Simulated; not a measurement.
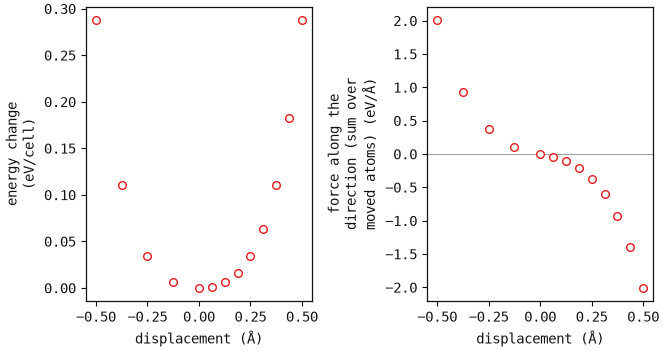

The plot gives the computed energy change and force along the direction (sum over moved atoms) against displacement for InP, space group Fm-3m (No. 225).

The given structure:
```
CELL_PARAMETERS angstrom
0.00000 2.85500 2.85500
2.85500 0.00000 2.85500
2.85500 2.85500 0.00000
ATOMIC_POSITIONS crystal
In 0.00000 0.00000 0.00000
P 0.50000 0.50000 0.50000
```

Method: all atoms of one element of a crystal moved along a line, all else fixed, by plane-wave density functional theory with PAW datasets, free energies less that of the undisturbed cell; scalar-relativistic. Level: PBEsol, no spin polarisation.

```tsv
setting	value
wave cutoff	420 eV
k mesh	14×14×14
occupations	Gaussian
smearing width	0.15 eV
k shift	(0, 0, 0) (mesh steps)
start	as given
moved element	P
direction	(0, 0, -1) (Cartesian unit vector)
```

The points at displacement −0.375, −0.125, 0.25 and 0.5 follow from computed ones by symmetry.

**Does the undistorted structure sit at the bottom of the curve?**

Yes: the energy rises on both sides of the starting structure, which is therefore a minimum along this path.

**How does the force along the direction (sum over moved atoms) vary with displacement?**

It falls from 2.01 eV/Å at displacement −0.5000 Å to −2.01 eV/Å at 0.5000 Å, and changes sign near 0.00 Å.

**What does the calculation give for the harmonic force constant k (E = k x²/2 near the start)?**

0.708 eV/Å².

Note: reference crystal is not relaxed.

Run times: 9 of the runs behind this (PBEsol single point; inputs of 2 atoms) took 13 to 31 s of wall time each (median 27 s), on one thread of Intel Xeon at 2.5 GHz (Skylake/Cascade Lake). Launch command: `dft run input.yaml --threads 1 --pin off --max-ram 2560MiB --backend cpu --events-out ev --progress --plain --runs-dir out`. The hosts were shared, and the program was a development build.
